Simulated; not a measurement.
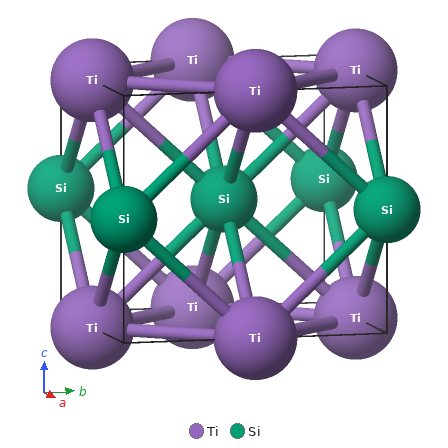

System: TiSi, space group Cmmm (No. 65). The picture shows the conventional cell.

Starting cell:
```yaml
crystal:
  lattice:
    - [3.60079, 0.00000, 0.00000]
    - [0.00000, 7.57856, 0.00000]
    - [0.00000, 0.00000, 4.14290]
  atoms:
    - { symbol: Ti, position: [0.00000, 0.50000, 0.05076] }
    - { symbol: Ti, position: [0.50000, 0.50000, 0.55074] }
    - { symbol: Ti, position: [0.50000, 0.00000, 0.55075] }
    - { symbol: Ti, position: [0.00000, 0.00000, 0.05075] }
    - { symbol: Si, position: [0.00000, 0.75000, 0.55075] }
    - { symbol: Si, position: [0.00000, 0.25000, 0.55075] }
    - { symbol: Si, position: [0.50000, 0.25000, 0.05075] }
    - { symbol: Si, position: [0.50000, 0.75000, 0.05075] }
```

How it was computed, with an electronic-structure code: third-order Birch-Murnaghan fit to density functional energies at scaled volumes of the given relaxed cell, shape and atoms relaxed at each volume (as far as symmetry leaves them free); energies count from the fitted minimum; plane waves with PAW datasets, Γ-centred k mesh. Level: PBEsol, no spin polarisation.

- wave cutoff: 420 eV
- k mesh: 10×6×10
- occupations: Gaussian
- smearing width: 0.1 eV

Predict the energy above the minimum and pressure against volume. The volume takes the values 12.436, 12.860, 13.284, 13.708, 14.132, 14.556, 14.980, 15.545 Å³/atom.

A third-order Birch–Murnaghan fit gives V0 = 14.13 Å³/atom, B0 = 138 GPa and B′ = 4.3. The energy above the minimum is 109.8 meV/atom at volume 12.436 Å³/atom and 51.7 meV/atom at 15.545 Å³/atom; the lowest computed point is at volume 14.132 Å³/atom (0.1 meV/atom). The pressure falls from 23.32 GPa at volume 12.436 Å³/atom to −10.73 GPa at 15.545 Å³/atom, and changes sign near 14.13 Å³/atom. The solid is metallic at every point.

| volume (Å³/atom) | energy above the minimum (meV/atom) | pressure (GPa) |
| --- | --- | --- |
| 12.436 | 109.8 | 23.32 |
| 12.860 | 58.2 | 15.95 |
| 13.284 | 24.3 | 9.83 |
| 13.708 | 5.7 | 4.48 |
| 14.132 | 0.1 | 0.00 |
| 14.556 | 5.2 | −3.83 |
| 14.980 | 19.9 | −7.13 |
| 15.545 | 51.7 | −10.73 |

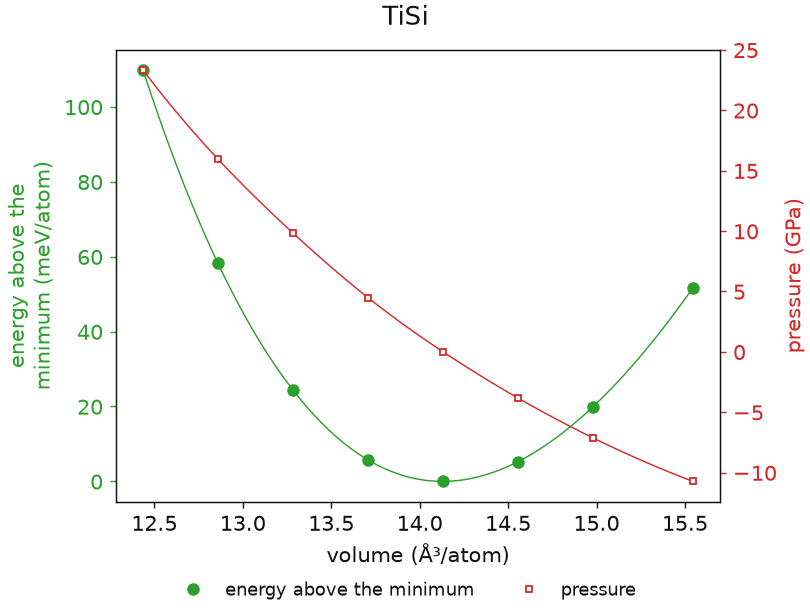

Note: structure snapped to symmetry.

Timing: 7 of the runs behind this (PBEsol fixed-volume relaxation; inputs of 8 atoms) needed 42 to 63 s of wall time each (median 52 s), on 2 threads of Intel Xeon 6975P-C (Granite Rapids). Launch command: `dft run input.yaml --threads 2 --pin off --max-ram 5120MiB --backend cpu --events-out ev --progress --plain --runs-dir out`. The hosts were shared, so the times are rough. The program was a development build.
